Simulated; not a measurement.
Here is a crystal structure:

```yaml
crystal:
  lattice:
    - [8.10760, 0.00000, 0.00000]
    - [-4.05380, 7.02139, 0.00000]
    - [0.00000, 0.00000, 7.83432]
  atoms:
    - { symbol: Si, position: [0.21284, 0.00000, 0.50000] }
    - { symbol: Si, position: [0.00000, 0.21284, 0.50000] }
    - { symbol: Si, position: [0.78716, 0.78716, 0.50000] }
    - { symbol: O, position: [0.81362, 0.00000, 0.50000] }
    - { symbol: O, position: [0.00000, 0.81362, 0.50000] }
    - { symbol: O, position: [0.18638, 0.18638, 0.50000] }
    - { symbol: O, position: [0.66667, 0.67334, 0.33333] }
    - { symbol: O, position: [0.32666, 0.99333, 0.33333] }
    - { symbol: O, position: [0.00667, 0.33333, 0.33333] }
    - { symbol: Si, position: [0.87950, 0.33333, 0.83333] }
    - { symbol: Si, position: [0.66667, 0.54617, 0.83333] }
    - { symbol: Si, position: [0.45383, 0.12050, 0.83333] }
    - { symbol: O, position: [0.48029, 0.33333, 0.83333] }
    - { symbol: O, position: [0.66667, 0.14695, 0.83333] }
    - { symbol: O, position: [0.85305, 0.51971, 0.83333] }
    - { symbol: O, position: [0.33333, 0.00667, 0.66667] }
    - { symbol: O, position: [0.99333, 0.32666, 0.66667] }
    - { symbol: O, position: [0.67334, 0.66667, 0.66667] }
    - { symbol: Si, position: [0.54617, 0.66667, 0.16667] }
    - { symbol: Si, position: [0.33333, 0.87950, 0.16667] }
    - { symbol: Si, position: [0.12050, 0.45383, 0.16667] }
    - { symbol: O, position: [0.14695, 0.66667, 0.16667] }
    - { symbol: O, position: [0.33333, 0.48029, 0.16667] }
    - { symbol: O, position: [0.51971, 0.85305, 0.16667] }
    - { symbol: O, position: [0.00000, 0.34000, 0.00000] }
    - { symbol: O, position: [0.66000, 0.66000, 0.00000] }
    - { symbol: O, position: [0.34000, 0.00000, 0.00000] }
```

Summarise the structure in words.

The solid is SiO2. It is rhombohedral (trigonal R), space group R32 (No. 155). With Z = 9, the cell contains 9 Si, 18 O. Si bonds to four O in a tetrahedral arrangement at 1.62 to 1.63 Å. Each O atom is coordinated by two Si in a bent arrangement at 1.62 to 1.63 Å. The bonds build a three-dimensional framework.

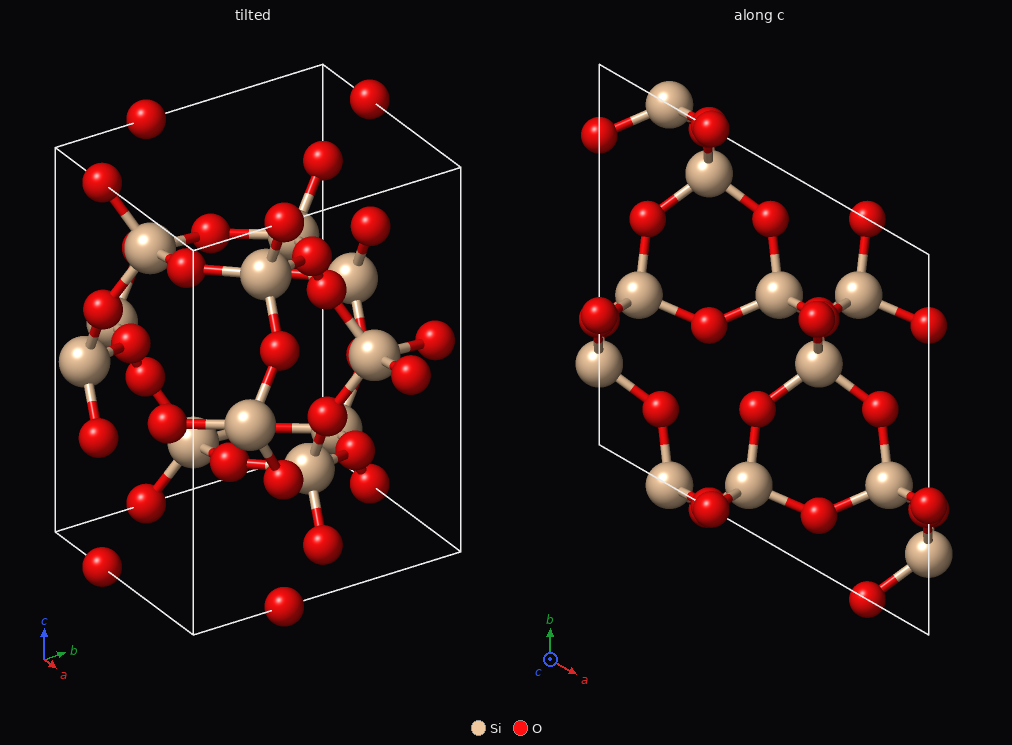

This ball-and-stick model is shown slightly off an axis and along the c axis. The lines enclose the conventional unit cell; boundary atoms appear with their images. Colours: silicon light orange, oxygen red.

The structure comes from a structure listed in the Materials Project. Earlier steps of the study, as a rule a relaxation of our own, may have changed the cell and positions, so they can lie some per cent off the listed ones. It went into a calculation with the program.

Cost: the run behind this (9 atoms in its input, 3 SCF iterations) needed 62 s on 2 threads of Arm Neoverse V2, with a peak memory of 0.61 GiB. The command was `dft run input.yaml --threads 2 --pin off --max-ram 5120MiB --backend cpu --events-out ev --progress --plain --runs-dir out`. The host was shared, so the time is rough. The program was a development build.
